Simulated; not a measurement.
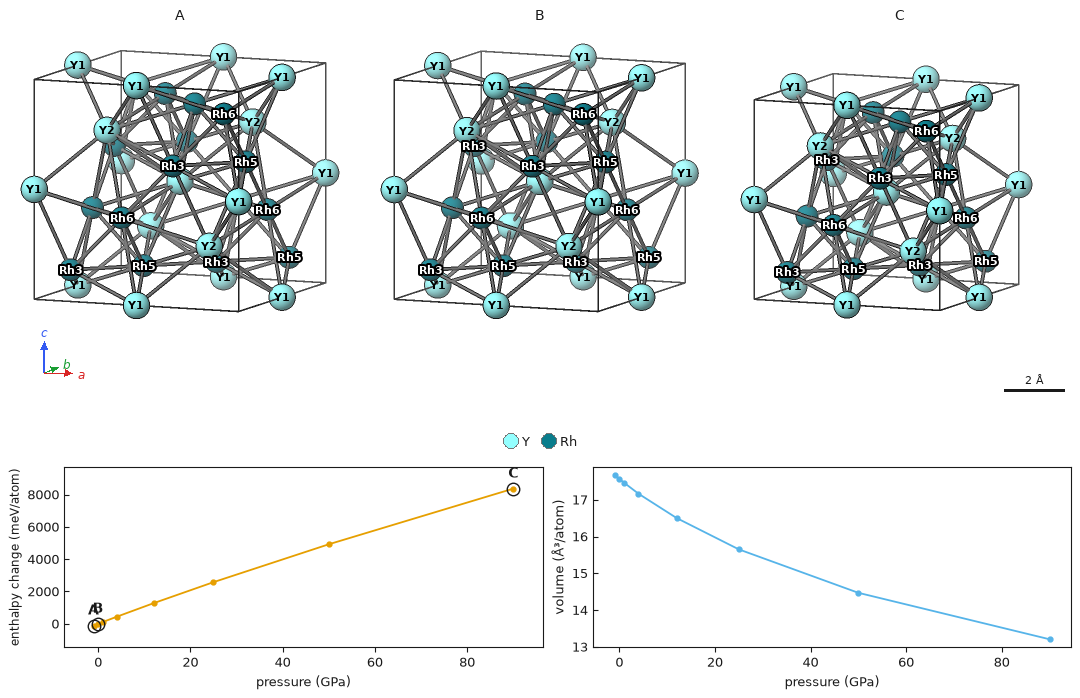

Members of a series of calculations on a crystal of YRh2 (set up in Fd-3m), marked on the first curve. The picture is a ball-and-stick view of the conventional cell (4 times the calculation's cell), seen slightly off an axis. Lengths and directions refer to the drawn axes.

Computed with an electronic-structure code, DFT r2SCAN, scalar-relativistic, plane waves, PAW. (plane-wave cutoff 500 eV; occupations gaussian; smearing width 0.1 eV; no spin polarisation) The k-mesh is chosen for each cell (8×8×8, 10×10×10).

Q: Describe the series.

A: The structure is relaxed at several pressures. A (pressure −1.0 GPa): enthalpy change −110 meV/atom, volume 17.67 Å³ per atom. B (pressure 0.0 GPa): enthalpy change 0.0 meV/atom, volume 17.57 Å³ per atom. C (pressure 90.0 GPa): enthalpy change 8364 meV/atom, volume 13.21 Å³ per atom. The rest compares A with C. Cell: a = b = c 7.513 → 6.818 Å (−9.3 %). Volume −25.3 %. Near-neighbour distances before and after: Y–Y 3.253 → 2.952 Å, Rh–Y 3.115 → 2.827 Å, Rh–Rh 2.656 → 2.411 Å.

Timing: 8 of the runs behind this (inputs of 6 atoms) took 45 s to 2.3 min of wall time each (median 90 s), on one thread of Arm Neoverse V1. Of these: r2SCAN cell relaxation, 93 s. The hosts were shared, so the times are rough. The program was a development build.
